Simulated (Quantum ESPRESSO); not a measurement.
Run report: TaSe$_{2}$, band-structure run (part 1 of 2)

System: TaSe$_{2}$ (P-3m1, 3 atoms in the cell).
Method: Kohn-Sham DFT of a periodic cell, PBEsol, GBRV 1.5 PBEsol, no spin polarisation (Quantum ESPRESSO 7.5).

The structure derives from a Materials Project entry.

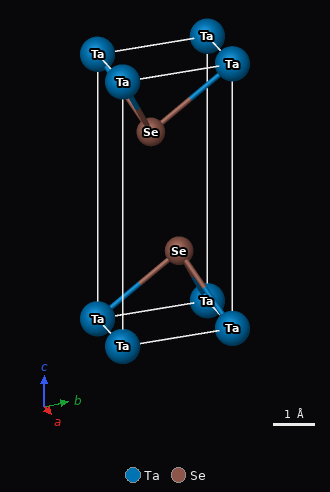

Figure 1. The input geometry (ball-and-stick view of the cell of the calculation, seen slightly off an axis).

## Results in brief

```tsv
quantity	value
outcome	converged
space group (tolerance 0.01 Å)	P-3m1 (164)
electrons treated	25
free energy	−3109.4097 eV
Fermi energy of the self-consistent step	8.938 eV
gap on the k-point mesh	none (metallic)
pressure	−2.62 GPa
largest force (length of the vector)	0.028 eV/Å
hardware	2 threads of Intel Xeon (Sapphire Rapids), 176 GiB of memory available, shared host
wall time	96 s (CPU time 3.2 min)
peak memory	0.66 GiB
```

## Remarks

Notes on the run: negative rho. Spin–orbit coupling is left out, which matters for Ta.

## Input
```
&CONTROL
  calculation = 'scf'
  prefix = 'pwscf'
  outdir = './tmp'
  pseudo_dir = './pseudo'
  tprnfor = .true.
  tstress = .true.
  disk_io = 'low'
/
&SYSTEM
  ibrav = 0
  celldm(1) = 8
  nat = 3
  ntyp = 2
  ecutwfc = 56
  ecutrho = 448
  nbnd = 19
  occupations = 'smearing'
  smearing = 'fd'
  degauss = 0.00367493
/
&ELECTRONS
  conv_thr = 6d-10
  electron_maxstep = 120
  mixing_beta = 0.5
/
ATOMIC_SPECIES
Ta   180.9479 ta_pbesol_v1.uspp.F.UPF
Se    78.9710 se_pbesol_v1.uspp.F.UPF
CELL_PARAMETERS alat
  0.8290813564398   0.0000000000000   0.0000000000000
 -0.4145406782317   0.7180055164822   0.0000000000000
  0.0000000000000   0.0000000000000   1.5589292948619
ATOMIC_POSITIONS crystal
Ta     0.0000000000    0.0000000000    0.0000000000
Se     0.3333333333    0.6666666667    0.2466072700
Se     0.6666666667    0.3333333333    0.7533927300
K_POINTS automatic
9 9 4 0 0 0
```

## File bands.in
```
&CONTROL
  calculation = 'bands'
  prefix = 'pwscf'
  outdir = './tmp'
  pseudo_dir = './pseudo'
  disk_io = 'low'
  verbosity = 'high'
/
&SYSTEM
  ibrav = 0
  celldm(1) = 8
  nat = 3
  ntyp = 2
  ecutwfc = 56
  ecutrho = 448
  nbnd = 19
  occupations = 'smearing'
  smearing = 'fd'
  degauss = 0.00367493
/
&ELECTRONS
  conv_thr = 1d-08
  electron_maxstep = 120
  mixing_beta = 0.5
  diago_full_acc = .true.
  startingwfc = 'random'
/
ATOMIC_SPECIES
Ta   180.9479 ta_pbesol_v1.uspp.F.UPF
Se    78.9710 se_pbesol_v1.uspp.F.UPF
CELL_PARAMETERS alat
  0.8290813564398   0.0000000000000   0.0000000000000
 -0.4145406782317   0.7180055164822   0.0000000000000
  0.0000000000000   0.0000000000000   1.5589292948619
ATOMIC_POSITIONS crystal
Ta     0.0000000000    0.0000000000    0.0000000000
Se     0.3333333333    0.6666666667    0.2466072700
Se     0.6666666667    0.3333333333    0.7533927300
K_POINTS crystal
60
 0.0000000000  0.0000000000  0.0000000000 1
 0.0625000000  0.0000000000  0.0000000000 1
 0.1250000000  0.0000000000  0.0000000000 1
 0.1875000000  0.0000000000  0.0000000000 1
 0.2500000000  0.0000000000  0.0000000000 1
 0.3125000000  0.0000000000  0.0000000000 1
 0.3750000000  0.0000000000  0.0000000000 1
 0.4375000000  0.0000000000  0.0000000000 1
 0.5000000000  0.0000000000  0.0000000000 1
 0.4583333333  0.0833333333  0.0000000000 1
 0.4166666667  0.1666666667  0.0000000000 1
 0.3750000000  0.2500000000  0.0000000000 1
 0.3333333333  0.3333333333  0.0000000000 1
 0.3000000000  0.3000000000  0.0000000000 1
 0.2666666667  0.2666666667  0.0000000000 1
 0.2333333333  0.2333333333  0.0000000000 1
 0.2000000000  0.2000000000  0.0000000000 1
 0.1666666667  0.1666666667  0.0000000000 1
 0.1333333333  0.1333333333  0.0000000000 1
 0.1000000000  0.1000000000  0.0000000000 1
 0.0666666667  0.0666666667  0.0000000000 1
 0.0333333333  0.0333333333  0.0000000000 1
 0.0000000000  0.0000000000  0.0000000000 1
 0.0000000000  0.0000000000  0.1666666667 1
 0.0000000000  0.0000000000  0.3333333333 1
 0.0000000000  0.0000000000  0.5000000000 1
 0.0555555556  0.0000000000  0.5000000000 1
 0.1111111111  0.0000000000  0.5000000000 1
 0.1666666667  0.0000000000  0.5000000000 1
 0.2222222222  0.0000000000  0.5000000000 1
 0.2777777778  0.0000000000  0.5000000000 1
 0.3333333333  0.0000000000  0.5000000000 1
 0.3888888889  0.0000000000  0.5000000000 1
 0.4444444444  0.0000000000  0.5000000000 1
 0.5000000000  0.0000000000  0.5000000000 1
 0.4666666667  0.0666666667  0.5000000000 1
 0.4333333333  0.1333333333  0.5000000000 1
 0.4000000000  0.2000000000  0.5000000000 1
 0.3666666667  0.2666666667  0.5000000000 1
 0.3333333333  0.3333333333  0.5000000000 1
 0.3030303030  0.3030303030  0.5000000000 1
 0.2727272727  0.2727272727  0.5000000000 1
 0.2424242424  0.2424242424  0.5000000000 1
 0.2121212121  0.2121212121  0.5000000000 1
 0.1818181818  0.1818181818  0.5000000000 1
 0.1515151515  0.1515151515  0.5000000000 1
 0.1212121212  0.1212121212  0.5000000000 1
 0.0909090909  0.0909090909  0.5000000000 1
 0.0606060606  0.0606060606  0.5000000000 1
 0.0303030303  0.0303030303  0.5000000000 1
 0.0000000000  0.0000000000  0.5000000000 1
 0.5000000000  0.0000000000  0.5000000000 1
 0.5000000000  0.0000000000  0.3750000000 1
 0.5000000000  0.0000000000  0.2500000000 1
 0.5000000000  0.0000000000  0.1250000000 1
 0.5000000000  0.0000000000  0.0000000000 1
 0.3333333333  0.3333333333  0.0000000000 1
 0.3333333333  0.3333333333  0.1666666667 1
 0.3333333333  0.3333333333  0.3333333333 1
 0.3333333333  0.3333333333  0.5000000000 1
```

Launch command:
```bash
OMP_NUM_THREADS=1 mpirun -n 2 pw.x -nk 2 -in pw.in > pw.out
OMP_NUM_THREADS=1 mpirun -n 2 pw.x -nk 2 -in bands.in > bands.out
```

## Log
```
This program is part of the open-source Quantum ESPRESSO suite
     for quantum simulation of materials; please cite
         "P. Giannozzi et al., J. Phys.:Condens. Matter 21 395502 (2009);
         "P. Giannozzi et al., J. Phys.:Condens. Matter 29 465901 (2017);
         "P. Giannozzi et al., J. Chem. Phys. 152 154105 (2020);
          URL
     in publications or presentations arising from this work. More details at

     Message from routine setup:
     using ibrav=0 with symmetry is DISCOURAGED, use correct ibrav instead

     K-points division:     npool     =       2
     Subspace diagonalization in iterative solution of the eigenvalue problem:
     a serial algorithm will be used

     G-vector sticks info
     --------------------
     sticks:   dense  smooth     PW     G-vecs:    dense   smooth      PW
     Sum        1369     673    199                76237    26903    4383

     Using Slab Decomposition

     bravais-lattice index     =            0
     lattice parameter (alat)  =       8.0000  a.u.
     unit-cell volume          =     475.1397 (a.u.)^3
     number of atoms/cell      =            3
     number of atomic types    =            2
     number of electrons       =        25.00
     number of Kohn-Sham states=           19
     kinetic-energy cutoff     =      56.0000  Ry
     charge density cutoff     =     448.0000  Ry
     scf convergence threshold =      6.0E-10
     mixing beta               =       0.5000
     number of iterations used =            8  plain     mixing
     Exchange-correlation= SLA  PW   PSX  PSC
                           (   1   4  10   8   0   0   0)

     celldm(1)=   8.000000  celldm(2)=   0.000000  celldm(3)=   0.000000
     celldm(4)=   0.000000  celldm(5)=   0.000000  celldm(6)=   0.000000

     crystal axes: (cart. coord. in units of alat)
               a(1) = (   0.829081   0.000000   0.000000 )
               a(2) = (  -0.414541   0.718006   0.000000 )
               a(3) = (   0.000000   0.000000   1.558929 )

     reciprocal axes: (cart. coord. in units 2 pi/alat)
               b(1) = (  1.206154  0.696373 -0.000000 )
               b(2) = (  0.000000  1.392747  0.000000 )
               b(3) = (  0.000000 -0.000000  0.641466 )

     PseudoPot. # 1 for Ta read from file:
     ta_pbesol_v1.uspp.F.UPF
     Pseudo is Ultrasoft + core correction, Zval = 13.0
     Generated by new atomic code, or converted to UPF format
     Using radial grid of  921 points,  7 beta functions with:
                l(1) =   0
                l(2) =   0
                l(3) =   1
                l(4) =   1
                l(5) =   2
                l(6) =   2
                l(7) =   3
     Q(r) pseudized with  6 coefficients,  rinner =    1.300   1.300   1.300
                                                       1.300   1.300   1.300
                                                       1.300

     PseudoPot. # 2 for Se read from file:
     se_pbesol_v1.uspp.F.UPF
     Pseudo is Ultrasoft + core correction, Zval =  6.0
     Generated by new atomic code, or converted to UPF format
     Using radial grid of  877 points,  6 beta functions with:
                l(1) =   0
                l(2) =   0
                l(3) =   1
                l(4) =   1
                l(5) =   2
                l(6) =   2
     Q(r) pseudized with  8 coefficients,  rinner =    1.300   1.300   1.300
                                                       1.300   1.300

     atomic species   valence    mass     pseudopotential
     Ta               13.00   180.94790     Ta( 1.00)
     Se                6.00    78.97100     Se( 1.00)

     12 Sym. Ops., with inversion, found

   Cartesian axes

     site n.     atom                  positions (alat units)
         1        Ta     tau(   1) = (   0.0000000   0.0000000   0.0000000  )
         2        Se     tau(   2) = (  -0.0000000   0.4786703   0.3844433  )
         3        Se     tau(   3) = (   0.4145407   0.2393352   1.1744860  )

     number of k points=    43  Fermi-Dirac smearing, width (Ry)=  0.0037
                       cart. coord. in units 2pi/alat
        k(    1) = (   0.0000000   0.0000000   0.0000000), wk =   0.0061728
        k(    2) = (   0.0000000   0.0000000   0.1603665), wk =   0.0123457
        k(    3) = (   0.0000000   0.0000000  -0.3207330), wk =   0.0061728
        k(    4) = (   0.0000000   0.1547497   0.0000000), wk =   0.0370370
        k(    5) = (   0.0000000   0.1547497   0.1603665), wk =   0.0370370
        k(    6) = (   0.0000000   0.1547497  -0.3207330), wk =   0.0370370
        k(    7) = (   0.0000000   0.3094993   0.0000000), wk =   0.0370370
        k(    8) = (   0.0000000   0.3094993   0.1603665), wk =   0.0370370
        k(    9) = (   0.0000000   0.3094993  -0.3207330), wk =   0.0370370
        k(   10) = (   0.0000000   0.4642490   0.0000000), wk =   0.0370370
        k(   11) = (   0.0000000   0.4642490   0.1603665), wk =   0.0370370
        k(   12) = (   0.0000000   0.4642490  -0.3207330), wk =   0.0370370
        k(   13) = (   0.0000000   0.6189986   0.0000000), wk =   0.0370370
        k(   14) = (   0.0000000   0.6189986   0.1603665), wk =   0.0370370
        k(   15) = (   0.0000000   0.6189986  -0.3207330), wk =   0.0370370
        k(   16) = (   0.1340171   0.2321245   0.0000000), wk =   0.0370370
        k(   17) = (   0.1340171   0.2321245   0.1603665), wk =   0.0740741
        k(   18) = (   0.1340171   0.2321245  -0.3207330), wk =   0.0370370
        k(   19) = (   0.1340171   0.3868742   0.0000000), wk =   0.0740741
        k(   20) = (   0.1340171   0.3868742   0.1603665), wk =   0.0740741
        k(   21) = (   0.1340171   0.3868742  -0.3207330), wk =   0.0740741
        k(   22) = (   0.1340171   0.5416238   0.0000000), wk =   0.0740741
        k(   23) = (   0.1340171   0.5416238   0.1603665), wk =   0.0740741
        k(   24) = (   0.1340171   0.5416238  -0.3207330), wk =   0.0740741
        k(   25) = (   0.1340171   0.6963735   0.0000000), wk =   0.0370370
        k(   26) = (   0.1340171   0.6963735   0.1603665), wk =   0.0740741
        k(   27) = (   0.1340171   0.6963735  -0.3207330), wk =   0.0370370
        k(   28) = (   0.2680343   0.4642490   0.0000000), wk =   0.0370370
        k(   29) = (   0.2680343   0.4642490   0.1603665), wk =   0.0740741
        k(   30) = (   0.2680343   0.4642490  -0.3207330), wk =   0.0370370
        k(   31) = (   0.2680343   0.6189986   0.0000000), wk =   0.0740741
        k(   32) = (   0.2680343   0.6189986   0.1603665), wk =   0.0740741
        k(   33) = (   0.2680343   0.6189986  -0.3207330), wk =   0.0740741
        k(   34) = (   0.4020514   0.6963735   0.0000000), wk =   0.0123457
        k(   35) = (   0.4020514   0.6963735   0.1603665), wk =   0.0246914
        k(   36) = (   0.4020514   0.6963735  -0.3207330), wk =   0.0123457
        k(   37) = (   0.0000000   0.1547497  -0.1603665), wk =   0.0370370
        k(   38) = (   0.0000000   0.3094993  -0.1603665), wk =   0.0370370
        k(   39) = (   0.0000000   0.4642490  -0.1603665), wk =   0.0370370
        k(   40) = (   0.0000000   0.6189986  -0.1603665), wk =   0.0370370
        k(   41) = (  -0.1340171   0.3868742  -0.1603665), wk =   0.0740741
        k(   42) = (  -0.1340171   0.5416238  -0.1603665), wk =   0.0740741
        k(   43) = (  -0.2680343   0.6189986  -0.1603665), wk =   0.0740741

     Dense  grid:    76237 G-vectors     FFT dimensions: (  45,  45,  90)

     Smooth grid:    26903 G-vectors     FFT dimensions: (  32,  32,  60)

     Initial potential from superposition of free atoms

     starting charge      24.9989, renormalised to      25.0000

     negative rho (up, down):  9.298E-02 0.000E+00
     Starting wfcs are   21 randomized atomic wfcs

     Self-consistent Calculation

     iteration #  1     ecut=    56.00 Ry     beta= 0.50
     Davidson diagonalization with overlap
     ethr =  1.00E-02,  avg # of iterations =  3.6

     Threshold (ethr) on eigenvalues was too large:
     Diagonalizing with lowered threshold

     Davidson diagonalization with overlap
     ethr =  2.98E-04,  avg # of iterations =  2.0

     negative rho (up, down):  9.557E-02 0.000E+00

     total energy              =    -228.52116626 Ry
     estimated scf accuracy    <       0.07826021 Ry

     iteration #  2     ecut=    56.00 Ry     beta= 0.50
     Davidson diagonalization with overlap
     ethr =  3.13E-04,  avg # of iterations =  2.0

     negative rho (up, down):  9.648E-02 0.000E+00

     total energy              =    -228.52121081 Ry
     estimated scf accuracy    <       0.05857633 Ry

     iteration #  3     ecut=    56.00 Ry     beta= 0.50
     Davidson diagonalization with overlap
     ethr =  2.34E-04,  avg # of iterations =  2.0

     negative rho (up, down):  9.753E-02 0.000E+00

     total energy              =    -228.53409237 Ry
     estimated scf accuracy    <       0.02857513 Ry

     iteration #  4     ecut=    56.00 Ry     beta= 0.50
     Davidson diagonalization with overlap
     ethr =  1.14E-04,  avg # of iterations =  1.1

     negative rho (up, down):  9.853E-02 0.000E+00

     total energy              =    -228.53725228 Ry
     estimated scf accuracy    <       0.00062002 Ry

     iteration #  5     ecut=    56.00 Ry     beta= 0.50
     Davidson diagonalization with overlap
     ethr =  2.48E-06,  avg # of iterations =  5.2

     negative rho (up, down):  9.864E-02 0.000E+00

     total energy              =    -228.53736424 Ry
     estimated scf accuracy    <       0.00006513 Ry

     iteration #  6     ecut=    56.00 Ry     beta= 0.50
     Davidson diagonalization with overlap
     ethr =  2.61E-07,  avg # of iterations =  3.5

     negative rho (up, down):  9.868E-02 0.000E+00

     total energy              =    -228.53739256 Ry
     estimated scf accuracy    <       0.00000659 Ry

     iteration #  7     ecut=    56.00 Ry     beta= 0.50
     Davidson diagonalization with overlap
     ethr =  2.64E-08,  avg # of iterations =  3.0

     negative rho (up, down):  9.868E-02 0.000E+00

     total energy              =    -228.53739527 Ry
     estimated scf accuracy    <       0.00000005 Ry

     iteration #  8     ecut=    56.00 Ry     beta= 0.50
     Davidson diagonalization with overlap
     ethr =  1.91E-10,  avg # of iterations =  7.0

     negative rho (up, down):  9.868E-02 0.000E+00
```
